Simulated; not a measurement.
LaSb$_{2}$: several calculations on one system

**1. Relaxation**

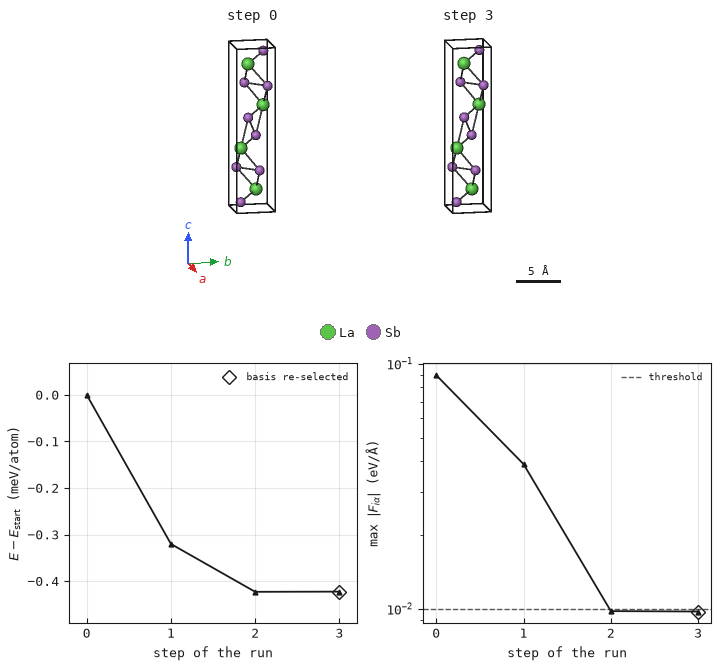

First and last geometry of a relaxation of crystalline LaSb2 (built on the LaSb2-type type), with the history of the run. The picture is a ball-and-stick view of the cell of the calculation, seen slightly off an axis.

Case: volume × 1.070.

Method: DFT r2SCAN, scalar-relativistic, plane waves, PAW.

Input file:
```yaml
crystal:
  lattice:
    - [3.2367994027, -3.1747094943, 0.0]
    - [3.2367994027, 3.1747094943, 0.0]
    - [0.0, 0.0, 19.4605490271]
  atoms:
    - { symbol: La, position: [0.6341925778, 0.3658074222, 0.8896179228] }
    - { symbol: La, position: [0.3658074222, 0.6341925778, 0.1103820772] }
    - { symbol: La, position: [0.8658074222, 0.1341925778, 0.3896179228] }
    - { symbol: La, position: [0.1341925778, 0.8658074222, 0.6103820772] }
    - { symbol: Sb, position: [0.6263454067, 0.3736545933, 0.5608872606] }
    - { symbol: Sb, position: [0.3736545933, 0.6263454067, 0.4391127394] }
    - { symbol: Sb, position: [0.8736545933, 0.1263454067, 0.0608872606] }
    - { symbol: Sb, position: [0.1263454067, 0.8736545933, 0.9391127394] }
    - { symbol: Sb, position: [0.6176732039, 0.8823267961, 0.75] }
    - { symbol: Sb, position: [0.8823267961, 0.6176732039, 0.25] }
    - { symbol: Sb, position: [0.3823267961, 0.1176732039, 0.25] }
    - { symbol: Sb, position: [0.1176732039, 0.3823267961, 0.75] }
basis:
  ecutwfc: 500
  ecutrho_ratio: 4
kpoints:
  mp_grid: { grid: [6, 6, 2] }
hamiltonian:
  xc: r2scan
scf:
  occupations: { method: gaussian, width: 0.05 }
output:
  forces: true
  stress: true
  eigenvalues: true
relax:
  f_tol: 0.01
  max_steps: 40
  cell: { stress_tol: 0.1, fix: [volume] }
```

Command:
```bash
dft run input.yaml --threads 4 --pin off --max-ram 8192MiB --backend cpu --events-out ev --progress --plain --runs-dir out
```

Did the run converge, and what did it change?

Answer. It converged. Over 2 accepted moves (3 points after the start) the energy falls by 0.4 meV per atom. Largest force component: 0.09 eV/Å at the start, 0.0098 eV/Å at the end. The pressure goes from −3.41 to −3.27 GPa. At 1 point the geometry stayed and the basis and grid were re-selected for the new cell (energy shift of less than 0.05 meV per atom at most each time). The largest moves relative to the cell, 0.018 Å, are those of Sb5, Sb6, Sb7 and Sb8. Sb6 goes along [1 −1 0]. Largest moves by element: Sb 0.018 Å, La 0.010 Å. The drawn cell changes at constant volume: a = b 4.534 → 4.524 Å (−0.2 %), c 19.461 → 19.546 Å (+0.4 %). Among the contacts that change: La1–Sb7 3.663 → 3.692 Å, Sb5–Sb6 2.862 → 2.847 Å, La1–Sb8 3.270 → 3.256 Å, Sb10–Sb11 3.175 → 3.167 Å. The space group stays Cmce (No. 64).

```json
{"step": "0", "E − E(0), meV/atom": "0.00", "largest force component, eV/Å": "0.0898", "pressure, GPa": "-3.41", "note": ""}
{"step": "1", "E − E(0), meV/atom": "-0.32", "largest force component, eV/Å": "0.0389", "pressure, GPa": "-3.23", "note": ""}
{"step": "2", "E − E(0), meV/atom": "-0.42", "largest force component, eV/Å": "0.0098", "pressure, GPa": "-3.27", "note": ""}
{"step": "3", "E − E(0), meV/atom": "-0.42", "largest force component, eV/Å": "0.0098", "pressure, GPa": "-3.27", "note": "same geometry, new basis"}
```

**2. Relaxation**

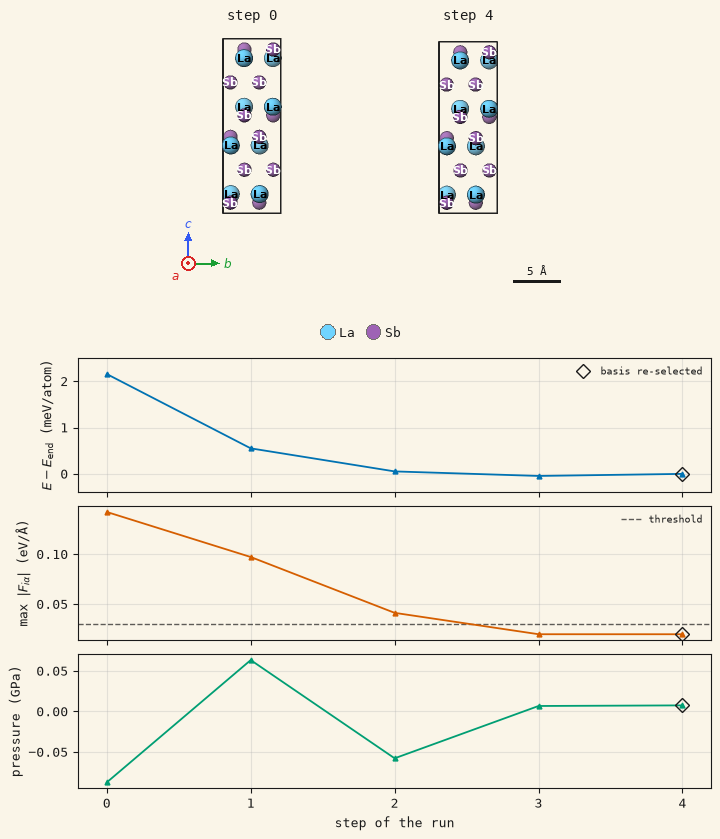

First and last geometry of a relaxation of solid LaSb2 (built on the LaSb2-type type) (coarse preliminary run), with the history of the run. The picture is a spheres-only view of the conventional cell (2 times the calculation's cell), seen along the a axis. Lengths and directions refer to the drawn axes.

Computed with DFT PBE, scalar-relativistic, plane waves, PAW.

The input:
```yaml
crystal:
  lattice:
    - [3.18410566, -3.11183442, 0.0]
    - [3.18410566, 3.11183442, 0.0]
    - [0.0, 0.0, 18.86488857]
  atoms:
    - { symbol: La, position: [0.63523161, 0.36476839, 0.88917017] }
    - { symbol: La, position: [0.36476839, 0.63523161, 0.11082983] }
    - { symbol: La, position: [0.86476839, 0.13523161, 0.38917017] }
    - { symbol: La, position: [0.13523161, 0.86476839, 0.61082983] }
    - { symbol: Sb, position: [0.62897797, 0.37102203, 0.56148721] }
    - { symbol: Sb, position: [0.37102203, 0.62897797, 0.43851279] }
    - { symbol: Sb, position: [0.87102203, 0.12897797, 0.06148721] }
    - { symbol: Sb, position: [0.12897797, 0.87102203, 0.93851279] }
    - { symbol: Sb, position: [0.62165565, 0.87834435, 0.75] }
    - { symbol: Sb, position: [0.87834435, 0.62165565, 0.25] }
    - { symbol: Sb, position: [0.37834435, 0.12165565, 0.25] }
    - { symbol: Sb, position: [0.12165565, 0.37834435, 0.75] }
basis:
  ecutwfc: 420
  ecutrho_ratio: 4
kpoints:
  mp_grid: { grid: [4, 4, 1] }
hamiltonian:
  xc: pbe
scf:
  occupations: { method: gaussian, width: 0.05 }
output:
  forces: true
  stress: true
  eigenvalues: true
relax:
  f_tol: 0.03
  max_steps: 60
  cell: { stress_tol: 0.3 }
```

Command:
```bash
dft run input.yaml --threads 4 --pin off --max-ram 8192MiB --backend cpu --events-out ev --progress --plain --runs-dir out
```

Did the run converge, and what did it change?

Answer. It converged. The energy falls by 2.2 meV per atom in 3 accepted moves (4 points after the start). The largest force component goes from 0.14 to 0.02 eV/Å. Pressure: −0.09 GPa at the start and 0.01 GPa at the end. At 1 point the geometry stayed and the basis and grid were re-selected for the new cell (energy shift of less than 0.05 meV per atom at most each time). The largest moves relative to the cell, 0.032 Å, are those of Sb5, Sb6, Sb7 and Sb8. Sb6 goes in a general direction near +b. By element the largest moves are Sb 0.032 Å, La 0.030 Å. Cell: a 6.368 → 6.376 Å (+0.1 %), b 6.224 → 6.265 Å (+0.7 %), c 18.865 → 18.553 Å (−1.7 %). Volume −0.9 %. Some distances before and after: La1–Sb7 3.567 → 3.491 Å, La1–Sb8 3.211 → 3.239 Å, Sb5–Sb6 2.821 → 2.848 Å, Sb10–Sb11 3.112 → 3.133 Å. Bond angles that change, for instance: La3–Sb6–Sb5 72.2° → 69.6°. The space group stays Cmce (No. 64). Cost: 46 s on 4 threads of Arm Neoverse N1 (shared host), peak memory 1.2 GiB.

| step | E − E(0), meV/atom | largest force component, eV/Å | pressure, GPa | volume, Å³/atom | note |
| --- | --- | --- | --- | --- | --- |
| 0 | 0.00 | 0.1423 | -0.09 | 31.154 |  |
| 1 | -1.61 | 0.0972 | 0.06 | 30.846 |  |
| 2 | -2.10 | 0.0413 | -0.06 | 30.939 |  |
| 3 | -2.20 | 0.0199 | 0.01 | 30.881 |  |
| 4 | -2.16 | 0.0199 | 0.01 | 30.881 | same geometry, new basis |

**3. A change**

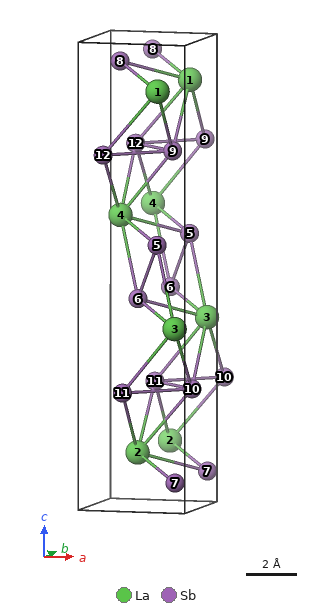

The starting point is a crystal of LaSb2 (built on the LaSb2-type type). The picture is a ball-and-stick view of the cell of the calculation, repeated 1 × 2 × 1 with one cell outlined, seen slightly off an axis.

Theory: DFT r2SCAN, scalar-relativistic, plane waves, PAW. Set-up: plane-wave cutoff 500 eV; k-point mesh 6 × 6 × 2; occupations gaussian; smearing width 0.05 eV; no spin polarisation.

Now this is done to it. The cell is strained by +1.3 % along [1 1 1], −0.7 % along [3 −2 0], none along the third axis (volume +0.6 %) and atoms are displaced by up to 0.08 Å (root mean square over those that move 0.06 Å) relative to the cell: La4 0.08 Å along [1 1 1], Sb10 0.08 Å along [−3 −3 −1]. No relaxation follows.

Input
```yaml
crystal:
  lattice:
    - [3.1745831277, -3.0900927685, 0.012524608]
    - [3.181546066, 3.0971860052, 0.0139947871]
    - [0.0790112424, 0.0044621837, 19.1301342675]
  atoms:
    - { symbol: La, position: [0.6387499836, 0.3694441621, 0.8884073856] }
    - { symbol: La, position: [0.370292805, 0.6358863852, 0.1116771356] }
    - { symbol: La, position: [0.8711343959, 0.1458562838, 0.3901597804] }
    - { symbol: La, position: [0.1390032157, 0.8700568889, 0.6135767942] }
    - { symbol: Sb, position: [0.6385654602, 0.3700720867, 0.5597081671] }
    - { symbol: Sb, position: [0.3648789815, 0.6306841377, 0.4396102443] }
    - { symbol: Sb, position: [0.8676371172, 0.1314615439, 0.0610153586] }
    - { symbol: Sb, position: [0.1176689222, 0.8621830446, 0.9390655666] }
    - { symbol: Sb, position: [0.6304956279, 0.8861217227, 0.7471585657] }
    - { symbol: Sb, position: [0.8705997599, 0.6097062441, 0.2472102066] }
    - { symbol: Sb, position: [0.379184904, 0.1152001552, 0.2502131727] }
    - { symbol: Sb, position: [0.1117888269, 0.3733273451, 0.7521976227] }
basis:
  ecutwfc: 500
  ecutrho_ratio: 4
kpoints:
  mp_grid: { grid: [6, 6, 2] }
hamiltonian:
  xc: r2scan
scf:
  occupations: { method: gaussian, width: 0.05 }
output:
  forces: true
  stress: true
  eigenvalues: true
```

Command:
```bash
dft run input.yaml --threads 4 --pin off --max-ram 8192MiB --backend cpu --events-out ev --progress --plain --runs-dir out
```

**What is the effect?**

Among the bonded contacts that change: La–Sb 3.502 → 3.397 to 3.637 Å, Sb–Sb 3.173 → 3.080 to 3.279 Å, La–Sb 3.305 → 3.245 to 3.401 Å, La–Sb 3.416 → 3.335 to 3.467 Å. The space group (tolerance 0.01 Å) goes from Cmce (No. 64) to P1 (No. 1). The energy rises by 7.9 meV per atom. The pressure goes from 0.0 to −0.2 GPa. The principal stresses (compression positive) are 0.4 GPa along [3 −2 0], −0.3 GPa in a general direction near [2 3 0], −0.6 GPa along [1 1 1]. The largest force is 0.44 eV/Å, on La1, in a general direction near [−3 −2 0]. The forces mostly point back along the displacements (cosine −0.79).

The changed structure in the same view:

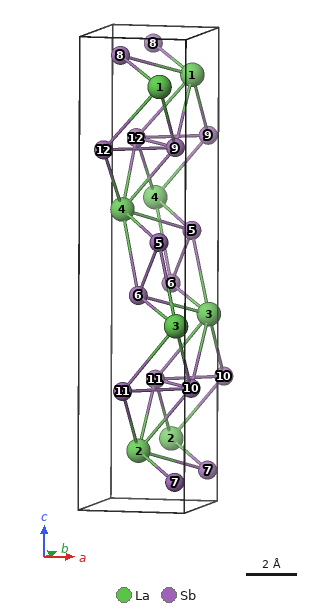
